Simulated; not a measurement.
# NbP: the cost of one run

Method: DFT PBE, scalar-relativistic, plane waves, PAW.

### Step 1. The system as given

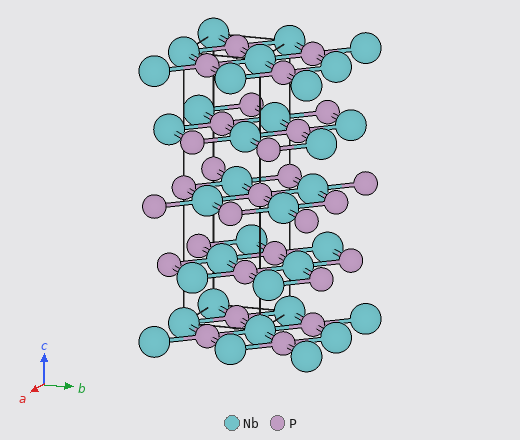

Start, viewed slightly off an axis; niobium teal, phosphorus pink. 2×2×1 cells are drawn. Atoms on the faces are drawn again on the opposite ones. The cell drawn here is the conventional one.

Coordinates:

```
CELL_PARAMETERS angstrom
-1.66250 1.66250 5.69000
1.66250 -1.66250 5.69000
1.66250 1.66250 -5.69000
ATOMIC_POSITIONS crystal
Nb 0.00000 0.00000 0.00000
Nb 0.75000 0.25000 0.50000
P 0.50000 0.50000 0.00000
P 0.25000 0.75000 0.50000
```

The structure comes from the Crystallography Open Database.

(A quick probe on a coarse mesh, which set the mesh and smearing, is not shown.)

### Step 3. Rough relaxation on the coarse mesh

File input.yaml:

```yaml
crystal:
  lattice:
    - [-1.6625, 1.6625, 5.69]
    - [1.6625, -1.6625, 5.69]
    - [1.6625, 1.6625, -5.69]
  atoms:
    - { symbol: Nb, position: [0.0, 0.0, 0.0] }
    - { symbol: Nb, position: [0.75, 0.25, 0.5] }
    - { symbol: P, position: [0.5, 0.5, 0.0] }
    - { symbol: P, position: [0.25, 0.75, 0.5] }
basis:
  ecutwfc: 420
kpoints:
  mp_grid: { grid: [8, 8, 8] }
hamiltonian:
  xc: pbe
scf:
  occupations: { method: gaussian, width: 0.1 }
output:
  forces: true
  stress: true
  eigenvalues: true
relax:
  adjacent_minimum: "off"
  f_tol: 0.05
  max_steps: 80
  cell: { stress_tol: 0.5 }
```

Started as:

```sh
$ dft run input.yaml --threads 1 --pin off --max-ram 3072MiB --backend cpu --events-out ev --progress --plain --runs-dir out
```

What time and memory should one allow on 1 thread of an x86-64 CPU, shared host?

About 14 s, with a peak of 0.42 GiB.
